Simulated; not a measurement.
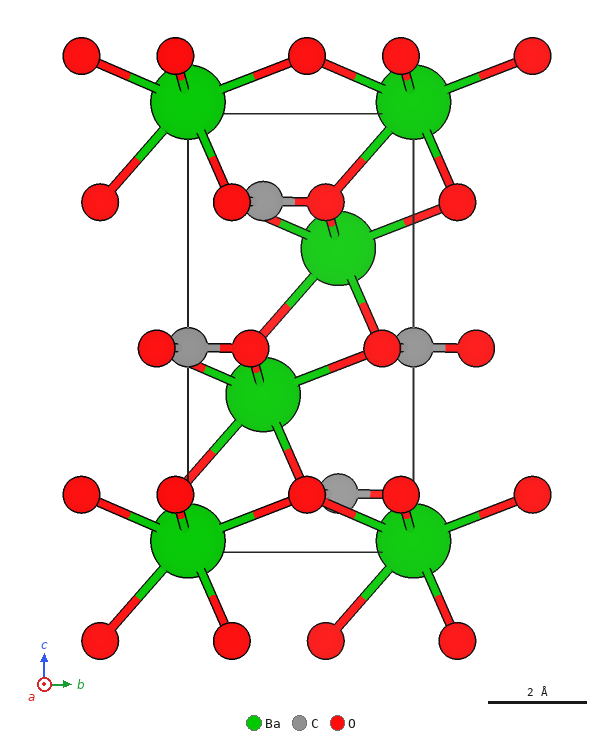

Structure drawing (ball-and-stick), viewed along the a axis. One conventional unit cell is outlined, and atoms on its boundary appear in each equivalent place. Some neighbours outside the box are added.

Unit-cell dimensions: a = 5.359 Å, b = 5.359 Å, c = 9.027 Å, α = 90.00°, β = 90.00°, γ = 120.00°.

The composition is BaCO₃.

> What are the crystal system and the lattice centring?

Rhombohedral (trigonal R) lattice; the crystal system is trigonal.

> Give the coordination environment of O.

Each O has three Ba and one C (about 2.7 to 2.9 Å to Ba, 1.3 Å to C).

> Describe the connectivity.

With all bonds counted the structure is a three-dimensional framework. Leaving out the bonds to Ba, what remains is separate CO3 groups.

Starting structure: a structure listed in the Materials Project. Earlier steps of the study may have refined or changed the cell and positions. A calculation with the program used it as input.

Timing: the r2SCAN single point behind this (5 atoms in its input) took 77 s (wall time) on one thread (processor not recorded). The program was a development build.
